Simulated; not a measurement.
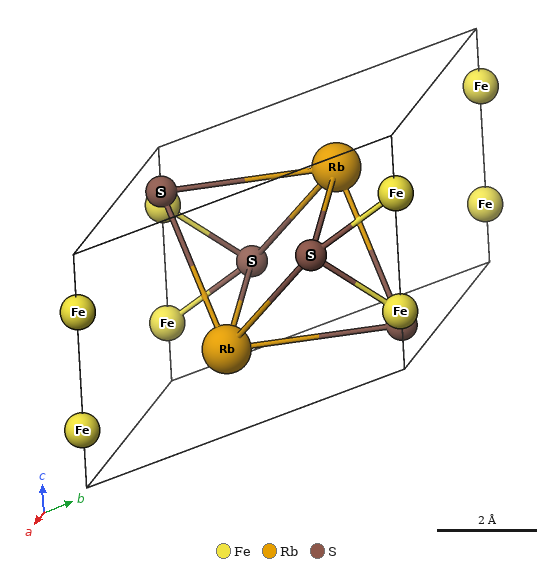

Ball-and-stick representation of a periodic structure, projected slightly off an axis. The simulation cell is drawn as a box.

```cif
data_structure
_symmetry_space_group_name_H-M 'P 1'
_symmetry_Int_Tables_number 1
_cell_length_a 6.9454
_cell_length_b 6.9454
_cell_length_c 5.4771
_cell_angle_alpha 78.669
_cell_angle_beta 78.669
_cell_angle_gamma 116.731
_cell_volume 218.79
loop_
_atom_site_label
_atom_site_type_symbol
_atom_site_fract_x
_atom_site_fract_y
_atom_site_fract_z
_atom_site_occupancy
Fe1 Fe 0.99733 0.00267 0.75000 1
Fe2 Fe 0.00268 0.99732 0.25000 1
Rb1 Rb 0.35568 0.64432 0.75000 1
Rb2 Rb 0.64432 0.35568 0.25000 1
S1 S 0.29144 0.08275 0.90211 1
S2 S 0.91725 0.70856 0.59789 1
S3 S 0.70856 0.91725 0.09789 1
S4 S 0.08275 0.29144 0.40211 1
```

Method: DFT, PAW plane waves, r2SCAN; a 500 eV plane-wave basis, k-point mesh 3×3×4, Fermi-Dirac smearing of 0.049 eV, collinear spins.

Q: Where do the moments sit, and how are they aligned?

A: In the lowest state found: antiferromagnetic (within this cell). Site moments: 1 Fe +3.3 μB and 1 Fe −3.3 μB. The net spin moment of the whole cell is 0.0 μB.

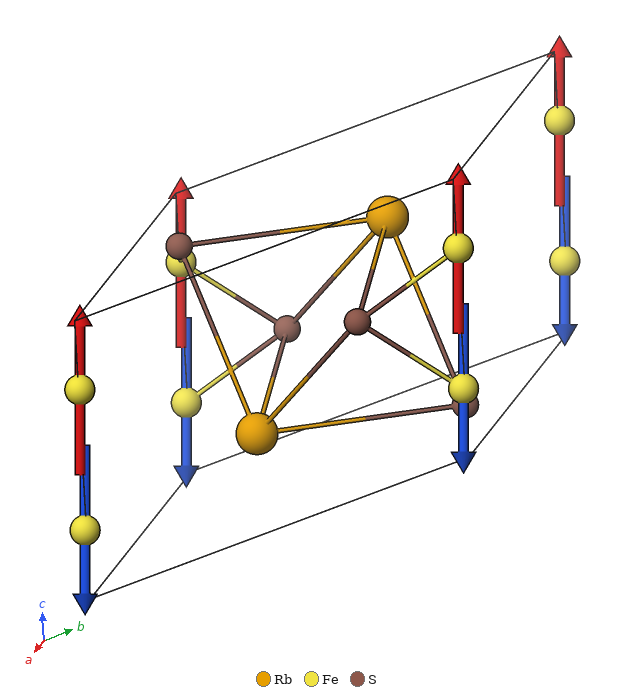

Arrows are the site magnetic moments above 0.25 μB (those induced on non-metal atoms are left out); longer means larger, and red and blue are up and down (without spin-orbit coupling the axis itself is arbitrary).

Origin of the cell: an entry, possibly a prediction, of the Crystallography Open Database, scaled to 102.6 % of the listed volume. The atoms were relaxed in a fixed cell with DFT, PAW plane waves, r2SCAN.

Time and hardware: the run behind this (8 atoms in its input) needed 98 s on 2 threads of Intel Xeon 6975P-C (Granite Rapids), with a peak memory of 1.2 GiB. The command was `dft run input.yaml --threads 2 --pin off --max-ram 4096MiB --backend cpu --events-out ev --progress --plain --runs-dir out`. The host was shared, and the program was a development build.
